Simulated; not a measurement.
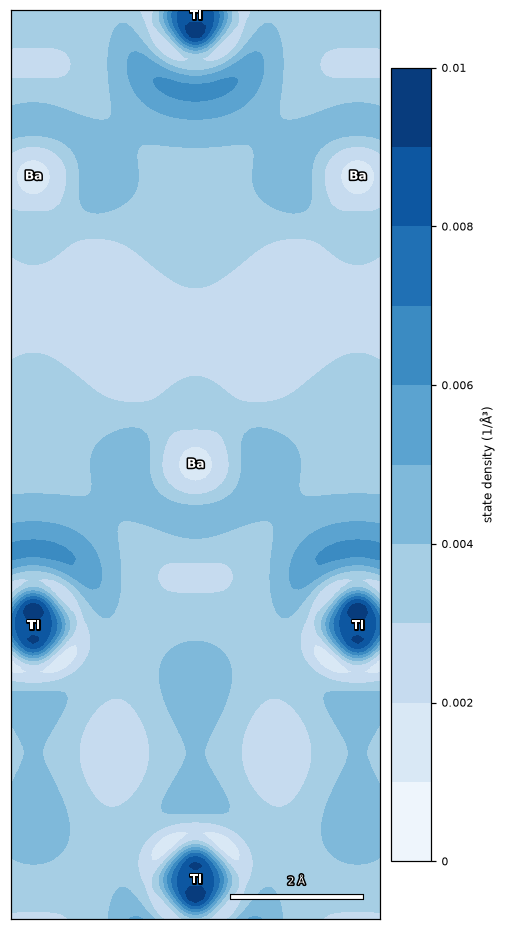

BaTl$_{3}$. Density of the Kohn–Sham states from −0.25 to +0.25 eV about the Fermi level (the states at the Fermi level), scaled to one electron a cell: a map on the (110) plane of the conventional cell.

Space group P6_3/mmc. Spin-orbit coupling, left out here, splits and shifts the levels of such heavy elements, by tenths of an eV up to several eV. The cell comes from a database of computed structures, not from a measurement.

Level of theory: DFT PBE, scalar-relativistic, plane waves, PAW.

The plotted fields are those of the smooth pseudo-waves, so they aren't physical inside the PAW spheres.

Question: Describe these states.

Answer: Projected on a minimal set of atomic orbitals (Löwdin), they are Tl 6p (90 %) and Tl 6s (10 %).
In space (atomic cells sized by Bader volumes) the density divides as Tl about 75 % and Ba about 25 %. The two measures disagree here: the projection uses a minimal set of atomic orbitals, while the spatial cells share out diffuse density by volume.

Run times: of two timed runs behind this (inputs of 8 atoms), the shorter took 49 s of wall time and the longer 63 s, on 2 threads of Arm Neoverse N1. The hosts were shared, so the times are rough. The program was a development build.
